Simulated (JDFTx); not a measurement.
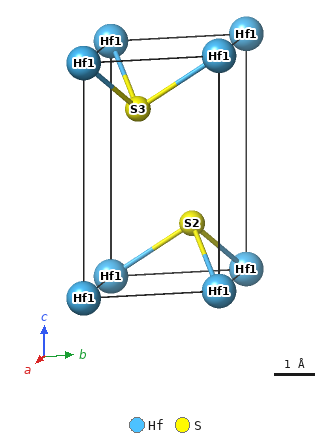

The structure as given in the input (ball-and-stick view of the cell of the calculation, seen slightly off an axis; atoms are numbered from 1 in the order of the input). An atom can appear more than once, as a periodic image.

**Single-point calculation, with input and output: HfS$_{2}$**

The run: single-point calculation of HfS$_{2}$ (P-3m1, 3 atoms in the cell). Method and program: Kohn-Sham DFT of a periodic cell, LDA, PseudoDojo-SR-LDA-0.4.1-standard, no spin polarisation (JDFTx 1.7.0 (patched build)).

The structure derives from a Materials Project entry.

Input:
```
lattice \
    3.6396641800    -1.8198320900     0.0000000000 \
    0.0000000000     3.1520416411     0.0000000000 \
    0.0000000000     0.0000000000     6.0555624700
latt-scale 1.889726124626 1.889726124626 1.889726124626
coords-type Lattice
ion Hf     0.0000000000     0.0000000000     0.0000000000 1
ion S      0.3333333333     0.6666666667     0.2360479500 1
ion S      0.6666666667     0.3333333333     0.7639520500 1

ion-species pseudo/Hf.upf
ion-species pseudo/S.upf
elec-cutoff 29 232
elec-ex-corr lda-PW
kpoint-folding 8 8 5
elec-smearing Fermi 0.0018374661
elec-n-bands 18
electronic-SCF nIterations 100 energyDiffThreshold 1e-09
electronic-minimize nIterations 30 energyDiffThreshold 1e-7
converge-empty-states yes
forces-output-coords Cartesian

dump-name run.$VAR
dump End Ecomponents EigStats BandEigs Kpoints Forces Stress ElecDensity
```

Command:
```bash
jdftx -c 1 -i HfS2.in -o HfS2.out
```

Log:
```
*************** JDFTx 1.7.0 (patched build) ***************

Input parsed successfully to the following command list (including defaults):
[... the input with its defaults ...]

---------- Setting up symmetries ----------

Found 24 point-group symmetries of the bravais lattice
Found 12 space-group symmetries with basis
Applied RMS atom displacement 3.24231e-10 bohrs to make symmetries exact.

---------- Initializing the Grid ----------
R =
[      6.87797     -3.43898            0  ]
[            0       5.9565            0  ]
[            0            0      11.4434  ]
unit cell volume = 468.818
G =
[   0.913523   0.527423         -0  ]
[          0    1.05485          0  ]
[          0         -0   0.549068  ]
Minimum fftbox size, Smin = [  48  48  80  ]
Chosen fftbox size, S = [  48  48  80  ]

---------- Initializing tighter grid for wavefunction operations ----------
R =
[      6.87797     -3.43898            0  ]
[            0       5.9565            0  ]
[            0            0      11.4434  ]
unit cell volume = 468.818
G =
[   0.913523   0.527423         -0  ]
[          0    1.05485          0  ]
[          0         -0   0.549068  ]
Minimum fftbox size, Smin = [  36  36  56  ]
Chosen fftbox size, S = [  36  36  56  ]

---------- Exchange Correlation functional ----------
Initalized Slater LDA exchange.
Initalized Perdew-Wang LDA correlation.

---------- Setting up pseudopotentials ----------
Width of ionic core gaussian charges (only for fluid interactions / plotting) set to 0

Reading pseudopotential file 'pseudo/Hf.upf':
  'Hf' pseudopotential, 'SLA  PW   NOGX NOGC' functional
  Generated using ONCVPSP code by D. R. Hamann
  12 valence electrons, 4 orbitals, 8 projectors, 1001 radial grid points, with lMax = 3
    5S    l: 0   occupation:  2.0   eigenvalue: -2.468627
    5P    l: 1   occupation:  6.0   eigenvalue: -1.312511
    5D    l: 2   occupation:  2.0   eigenvalue: -0.105476
    6S    l: 0   occupation:  2.0   eigenvalue: -0.193355
  Core radius for overlap checks: 2.38 bohrs.

Reading pseudopotential file 'pseudo/S.upf':
  'S' pseudopotential, 'SLA  PW   NOGX NOGC' functional
  Generated using ONCVPSP code by D. R. Hamann
  6 valence electrons, 2 orbitals, 6 projectors, 1001 radial grid points, with lMax = 2
    3S    l: 0   occupation:  2.0   eigenvalue: -0.635064
    3P    l: 1   occupation:  4.0   eigenvalue: -0.261175
  Core radius for overlap checks: 1.67 bohrs.

Initialized 2 species with 3 total atoms.

Folded 1 k-points by 8x8x5 to 320 k-points.

---------- Setting up k-points, bands, fillings ----------
Reduced to 40 k-points under symmetry.
Computing the number of bands and number of electrons
Calculating initial fillings.
nElectrons:  24.000000   nBands: 18   nStates: 40

----- Setting up reduced wavefunction bases (one per k-point) -----
average nbasis = 3497.572 , ideal nbasis = 3496.998

---------- Setting up ewald sum ----------
Optimum gaussian width for ewald sums = 2.580623 bohr.
Real space sum over 1521 unit cells with max indices [  6  6  4  ]
Reciprocal space sum over 2873 terms with max indices [  6  6  8  ]

---------- Allocating electronic variables ----------
Initializing wave functions:  linear combination of atomic orbitals
Hf pseudo-atom occupations:   s ( 2 2 )  p ( 6 )  d ( 2 )
S pseudo-atom occupations:   s ( 2 )  p ( 4 )
	FillingsUpdate:  mu: +0.234903510  nElectrons: 24.000000
LCAOMinimize: Iter:   0  F: -70.8281617734670448  |grad|_K:  6.827e-03  alpha:  1.000e+00
	FillingsUpdate:  mu: +0.239240687  nElectrons: 24.000000
LCAOMinimize: Iter:   1  F: -70.8796010009878330  |grad|_K:  5.472e-03  alpha:  8.187e-02  linmin: -4.073e-01  cgtest:  9.371e-01
LCAOMinimize: Encountered beta<0, resetting CG.
[... 15 lines of inner loops ...]
LCAOMinimize: Iter:   6  F: -70.9501321523569999  |grad|_K:  4.918e-06  alpha:  5.162e-01  linmin:  3.978e-05  cgtest: -1.588e-03
	FillingsUpdate:  mu: +0.266788886  nElectrons: 24.000000
LCAOMinimize: Iter:   7  F: -70.9501322211062160  |grad|_K:  3.032e-07  alpha:  3.937e-01  linmin:  7.428e-05  cgtest:  1.043e-03
LCAOMinimize: Converged (|Delta F|<1.000000e-06 for 2 iters).

-------- Electronic minimization -----------
Will mix electronic density at each iteration.
	FillingsUpdate:  mu: +0.266788886  nElectrons: 24.000000
	FillingsUpdate:  mu: +0.252603743  nElectrons: 24.000000
SCF: Cycle:  0   F: -70.978997680180228   dF: -2.887e-02   |Residual|: 1.268e-01   |deigs|: 2.052e-02
	FillingsUpdate:  mu: +0.252009373  nElectrons: 24.000000
SCF: Cycle:  1   F: -71.052072613868376   dF: -7.307e-02   |Residual|: 5.394e-02   |deigs|: 1.344e-02
	FillingsUpdate:  mu: +0.254726813  nElectrons: 24.000000
SCF: Cycle:  2   F: -71.061256857979188   dF: -9.184e-03   |Residual|: 1.802e-02   |deigs|: 4.206e-03
	FillingsUpdate:  mu: +0.256271982  nElectrons: 24.000000
SCF: Cycle:  3   F: -71.062153437714983   dF: -8.966e-04   |Residual|: 9.706e-03   |deigs|: 1.675e-03
	FillingsUpdate:  mu: +0.257539699  nElectrons: 24.000000
SCF: Cycle:  4   F: -71.062235835431380   dF: -8.240e-05   |Residual|: 2.113e-03   |deigs|: 1.361e-03
	FillingsUpdate:  mu: +0.257710525  nElectrons: 24.000000
SCF: Cycle:  5   F: -71.062248079482316   dF: -1.224e-05   |Residual|: 1.108e-03   |deigs|: 2.311e-04
	FillingsUpdate:  mu: +0.257783176  nElectrons: 24.000000
SCF: Cycle:  6   F: -71.062249538228556   dF: -1.459e-06   |Residual|: 3.235e-04   |deigs|: 1.152e-04
	FillingsUpdate:  mu: +0.257808432  nElectrons: 24.000000
SCF: Cycle:  7   F: -71.062249912696572   dF: -3.745e-07   |Residual|: 1.637e-04   |deigs|: 9.226e-05
	FillingsUpdate:  mu: +0.257807111  nElectrons: 24.000000
SCF: Cycle:  8   F: -71.062250086575062   dF: -1.739e-07   |Residual|: 3.103e-05   |deigs|: 8.917e-05
	FillingsUpdate:  mu: +0.257809246  nElectrons: 24.000000
SCF: Cycle:  9   F: -71.062250141034170   dF: -5.446e-08   |Residual|: 3.011e-05   |deigs|: 4.762e-05
	FillingsUpdate:  mu: +0.257805848  nElectrons: 24.000000
SCF: Cycle: 10   F: -71.062250167956705   dF: -2.692e-08   |Residual|: 1.236e-05   |deigs|: 9.491e-05
	FillingsUpdate:  mu: +0.257806470  nElectrons: 24.000000
SCF: Cycle: 11   F: -71.062250176462342   dF: -8.506e-09   |Residual|: 1.562e-05   |deigs|: 5.495e-05
	FillingsUpdate:  mu: +0.257805811  nElectrons: 24.000000
SCF: Cycle: 12   F: -71.062250181049620   dF: -4.587e-09   |Residual|: 5.449e-06   |deigs|: 4.884e-05
	FillingsUpdate:  mu: +0.257805578  nElectrons: 24.000000
SCF: Cycle: 13   F: -71.062250182492960   dF: -1.443e-09   |Residual|: 2.900e-06   |deigs|: 3.490e-05
	FillingsUpdate:  mu: +0.257805638  nElectrons: 24.000000
SCF: Cycle: 14   F: -71.062250183124377   dF: -6.314e-10   |Residual|: 5.555e-06   |deigs|: 4.193e-05
	FillingsUpdate:  mu: +0.257805555  nElectrons: 24.000000
SCF: Cycle: 15   F: -71.062250183412246   dF: -2.879e-10   |Residual|: 4.998e-06   |deigs|: 2.177e-05
SCF: Converged (|Delta E|<1.000000e-09 for 2 iters).

Setting wave functions to eigenvectors of Hamiltonian
Converging empty states (this may take a while): |deigs|: 4.335e-04

# Stress tensor in Cartesian coordinates [Eh/a0^3]:
[  0.000176779            0            0  ]
[            0  0.000176779            0  ]
[            0            0  0.000114697  ]

# Ionic positions in lattice coordinates:
ion Hf   0.000000000000000   0.000000000000000   0.000000000000000 1
ion S   0.333333333333333   0.666666666666667   0.236047950000000 1
ion S   0.666666666666667   0.333333333333333   0.763952050000000 1

# Forces in Cartesian coordinates:
force Hf   0.000000000000000   0.000000000000000   0.000000000000000 1
force S  -0.000000000000000   0.000000000000000  -0.005872342228788 1
force S   0.000000000000000   0.000000000000000   0.005872342228788 1

# Energy components:
   Eewald =      -46.5583702365908962
       EH =       18.5389524068178027
     Eloc =      -57.9823284796114322
      Enl =        5.6324167675162569
      Exc =      -20.4596681950668930
 Exc_core =        7.6761631650960371
       KE =       22.0905844468036925
-------------------------------------
     Etot =      -71.0622501250354333
       TS =        0.0000000583768138
-------------------------------------
        F =      -71.0622501834122460

IonicMinimize: Iter:   0  F: -71.062250183412246  |grad|_K:  2.768e-03
IonicMinimize: None of the convergence criteria satisfied after 0 iterations.

#--- Lowdin population analysis ---
# oxidation-state Hf +0.709
# oxidation-state S -0.286 -0.286

Dumping 'run.eigStats' ...
	eMin: -2.039564 at state 2 ( [ +0.000000 +0.000000 +0.400000 ] spin 0 )
	HOMO: +0.238128 at state 3 ( [ +0.000000 +0.125000 +0.000000 ] spin 0 )
	mu  : +0.257805
	LUMO: +0.277515 at state 20 ( [ +0.000000 +0.500000 +0.400000 ] spin 0 )
	eMax: +0.524597 at state 23 ( [ +0.125000 +0.125000 +0.400000 ] spin 0 )
	HOMO-LUMO gap: +0.039388
	Optical gap  : +0.065482 at state 9 ( [ +0.000000 +0.250000 +0.200000 ] spin 0 )
Done!
```

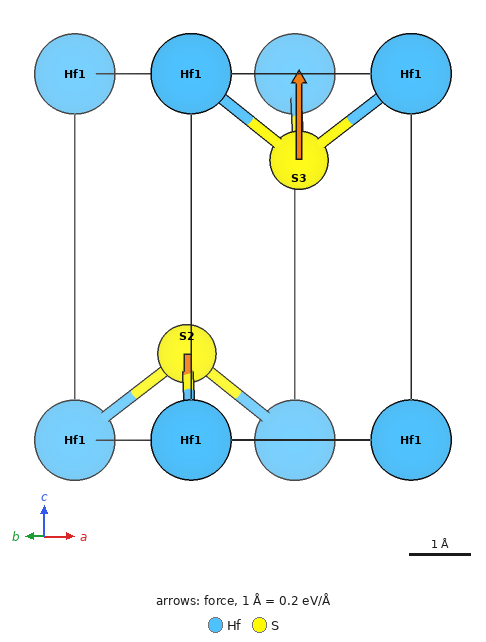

Forces on the atoms as orange arrows (ball-and-stick view of the cell of the calculation, seen at an oblique angle; atoms are numbered from 1 in the order of the input). The largest act on S2, S3 (0.30 eV/Å). The geometry is not a stationary point of this energy.

Results in brief:

- outcome: converged
- space group (tolerance 0.01 Å): P-3m1 (164)
- electrons treated: 24
- free energy: −1933.7023 eV
- gap on the k-point mesh: 1.07 eV
- pressure: −4.59 GPa
- largest force (length of the vector): 0.302 eV/Å
- hardware: 1 thread of Arm Neoverse V1, 24 GiB of memory available, shared host
- wall time: 2.7 min
- peak memory: 0.24 GiB

Notes:

Spin–orbit coupling is left out, which matters for Hf.
